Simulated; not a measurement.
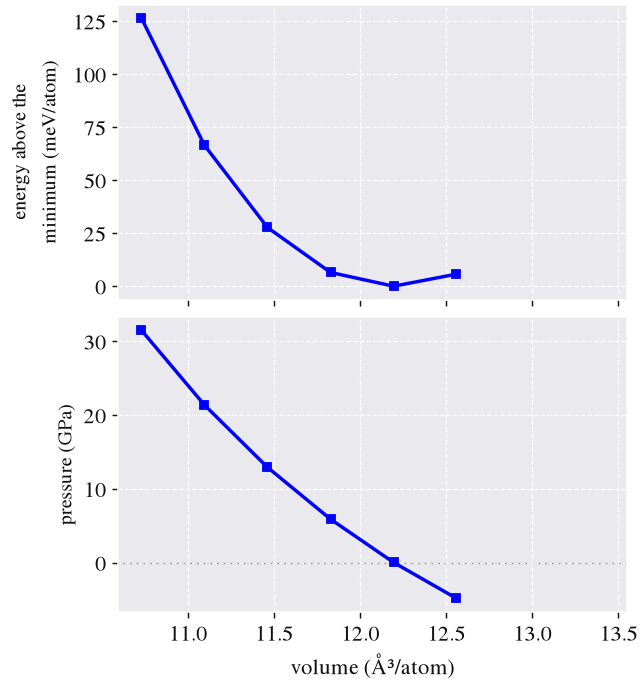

The picture above shows the energy above the minimum and pressure against volume for Cu₃Pd, space group Pm-3m (No. 221).

Cell as given: a = 3.654 Å, b = 3.654 Å, c = 3.654 Å, α = 90.00°, β = 90.00°, γ = 90.00°; 4 atoms.

Method: third-order Birch-Murnaghan fit to density functional energies at scaled volumes of the given relaxed cell, shape and atoms relaxed at each volume (as far as symmetry leaves them free); energies count from the fitted minimum; plane waves with PAW datasets, Γ-centred k mesh. Level: PBEsol, no spin polarisation.

```json
{"setting": "wave cutoff", "value": "420 eV"}
{"setting": "k mesh", "value": "12×12×12"}
{"setting": "occupations", "value": "Gaussian"}
{"setting": "smearing width", "value": "0.1 eV"}
```

The points at volume 12.926 Å³/atom and 13.414 Å³/atom are left out of the plot. What values does the calculation give there?

```json
{"volume (Å³/atom)": "12.926", "energy above the minimum (meV/atom)": "21.6", "pressure (GPa)": "-8.90"}
{"volume (Å³/atom)": "13.414", "energy above the minimum (meV/atom)": "55.6", "pressure (GPa)": "-13.22"}
```

Wall time of the runs with 4 atoms in the input, where recorded: PBEsol single point (7 runs), 8.2 to 15 s each; PBEsol cell relaxation, 59 s. They ran on one thread of Arm Neoverse V1. This isn't a like-for-like benchmark. The hosts were shared, so the times are rough. The program was a development build.
